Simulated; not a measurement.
# Fermi surface of MoN (P6_3/mmc)

```cif
data_structure
_symmetry_space_group_name_H-M 'P 1'
_symmetry_Int_Tables_number 1
_cell_length_a 2.8705
_cell_length_b 2.8705
_cell_length_c 5.7067
_cell_angle_alpha 90.000
_cell_angle_beta 90.000
_cell_angle_gamma 120.000
_cell_volume 40.72
loop_
_atom_site_label
_atom_site_type_symbol
_atom_site_fract_x
_atom_site_fract_y
_atom_site_fract_z
_atom_site_occupancy
Mo1 Mo 0.00000 0.00000 0.00000 1
Mo2 Mo 0.00000 0.00000 0.50000 1
N1 N 0.66667 0.33333 0.25000 1
N2 N 0.33333 0.66667 0.75000 1
```

Theory: DFT PBE, scalar-relativistic, plane waves, PAW; levels and slopes on a dense k mesh at the converged density. No spin polarisation. The levels come from a k mesh of 36×36×16 points. Cell and positions as given, without relaxation (residual pressure −4 GPa). The cell comes from a database of computed structures, not from a measurement.

### 1. The sheets

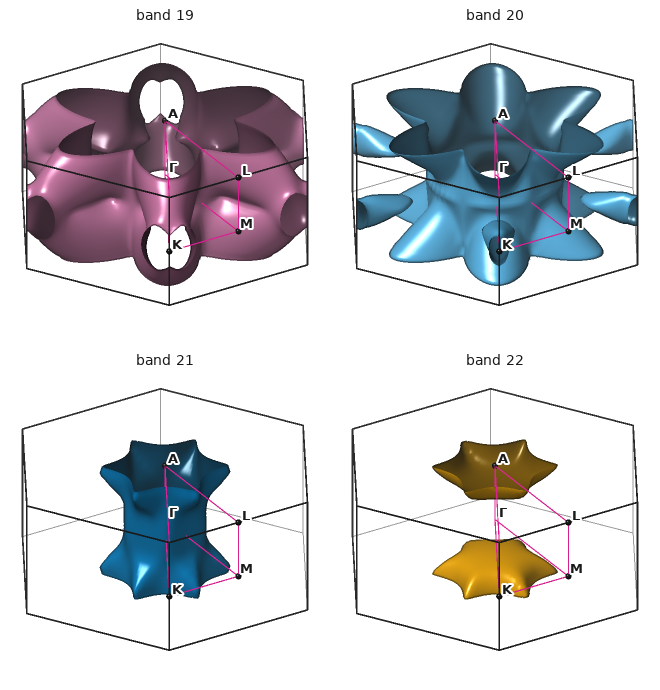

The figure shows the computed Fermi surface of this crystal. Each panel holds one band. The brighter face of a sheet looks towards empty states.

**Describe the Fermi surface sheet by sheet.**

Four bands cross the Fermi level; this is a three-dimensional metal.

Band 19: a multiply connected open sheet, with filled and empty regions both running through the repeated zones in all directions (the band is filled at Γ, A and K and empty at H, M and L).
Band 20: two electron pockets centred at K (each 1.0 % of the zone) and one open electron tube parallel to Γ–A.
Band 21: one open electron tube parallel to Γ–A.
Band 22: one electron pocket centred at A (3.5 % of the zone).
A pocket cut by a face of the zone is counted once with the part on the opposite face.

**What does the calculation give for N(E_F) and the Drude plasma frequency?**

The density of states at the Fermi level is 1.9 states/eV per primitive cell. The intraband plasma frequencies along the cartesian axes x, y and z of the cell as given are 8.3, 8.3 and 6.0 eV.

### 2. Cuts and bands

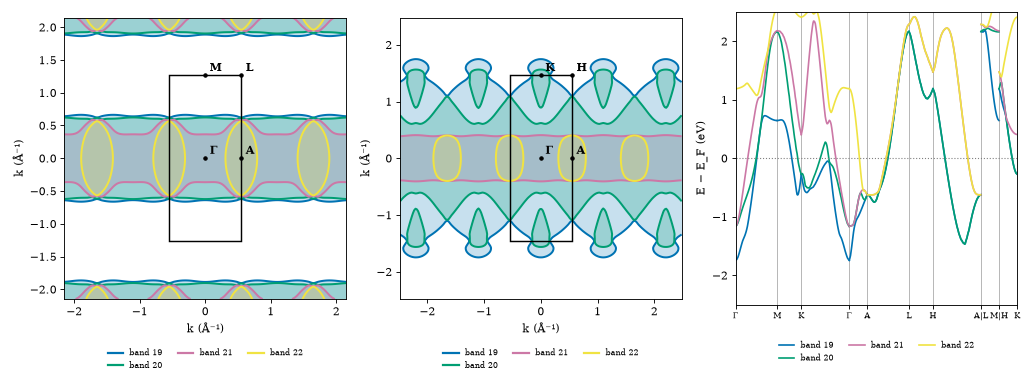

This crystal: cuts through the Fermi surface in the plane through Γ, A and M and the plane through Γ, A and K, filled states shaded, and the bands that cross the Fermi level.

**For each band, read its level at the labelled points (eV from the Fermi level).**

| band | Γ | A | K | H | M | L |
| --- | --- | --- | --- | --- | --- | --- |
| band 19 | −1.75 | −0.62 | −0.27 | +1.19 | +0.65 | +2.17 |
| band 20 | −1.16 | −0.62 | −0.27 | +1.19 | +2.16 | +2.17 |
| band 21 | −1.16 | −0.62 | +0.41 | +1.48 | +2.18 | +2.29 |
| band 22 | +1.19 | −0.62 | +2.41 | +1.48 | above | +2.29 |

Negative values are filled states; "above" and "below" lie outside the plotted window.

### 3. Speeds

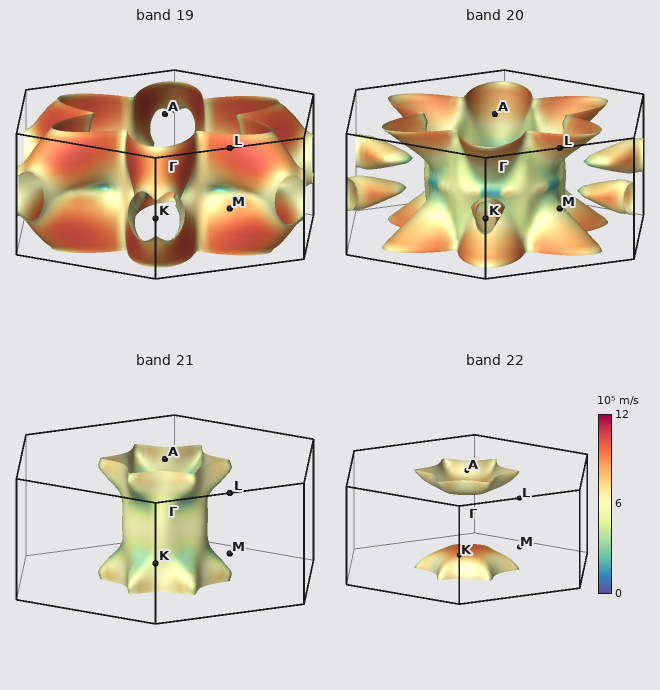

Fermi surface of this crystal, coloured by the Fermi speed.

**Give the range and mean of the Fermi speed for each band.**

Band 19: 4.9 to 10 × 10⁵ m/s over most of the sheet, 7.7 × 10⁵ m/s on average over states. Band 20: 3.7 to 9.0 × 10⁵ m/s over most of the sheet, 6.2 × 10⁵ m/s on average over states. Band 21: 3.6 to 7.1 × 10⁵ m/s over most of the sheet, 5.2 × 10⁵ m/s on average over states. Band 22: 5.9 to 9.4 × 10⁵ m/s over most of the sheet, 7.0 × 10⁵ m/s on average over states.

Spin-orbit coupling is left out; with Mo it can split, shift or remove sheets. Necks and pockets thinner than about two mesh steps aren't resolved, so separate pockets may in truth be joined.

Time for the whole run: 61 s on 1 thread of Arm Neoverse V1, on a shared host, peak memory 0.73 GiB.
